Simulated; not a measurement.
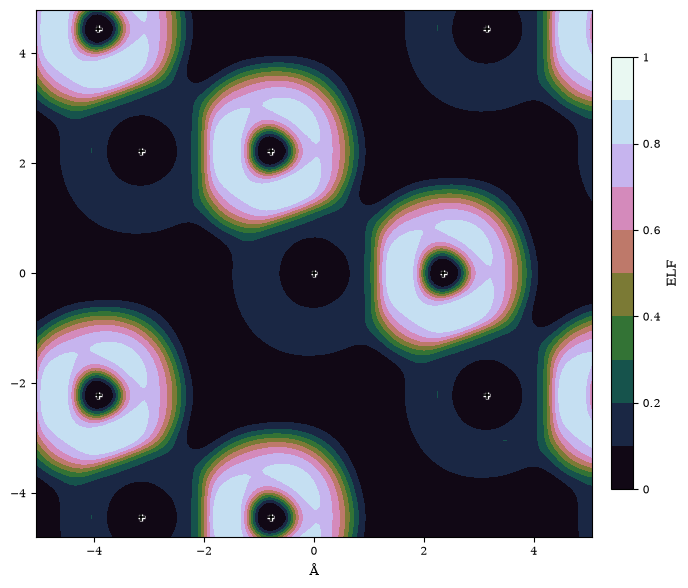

The ELF on a plane through atoms (crosses mark nuclei in the plane).

Theory: DFT PBE, scalar-relativistic, plane waves, PAW.

Candidates:
A. ZnS, a = 9.43 Å, b = 9.43 Å, c = 9.43 Å, α = 109.47°, β = 109.47°, γ = 109.47°. Space group F-43m; a structure from a database of computed crystals, not necessarily the ambient phase.
B. BaAsPt, a = 6.81 Å, b = 6.81 Å, c = 6.81 Å, α = 90.00°, β = 90.00°, γ = 90.00°. Space group P2₁3; a structure from a database of computed crystals, not necessarily the ambient phase; started from the database_198 prototype, which need not be the ambient phase.

Which system is this?

Answer. Candidate A: ZnS on the (010) plane of the calculation cell, which holds Zn and S. Zn–S (2.36 Å): the ELF peaks at about 0.90 in the valence shell of S, 0.9 Å from its nucleus, and is about 0.55 at the midpoint.

Wall-clock times: PBE single point (32 atoms), 16 s on 4 threads of Arm Neoverse V1; PBE cell relaxation (12 atoms), 16 min on one thread of AMD EPYC (Zen 3). Each time covers all that its run computed. The hosts were shared with other jobs. The program was a development build.
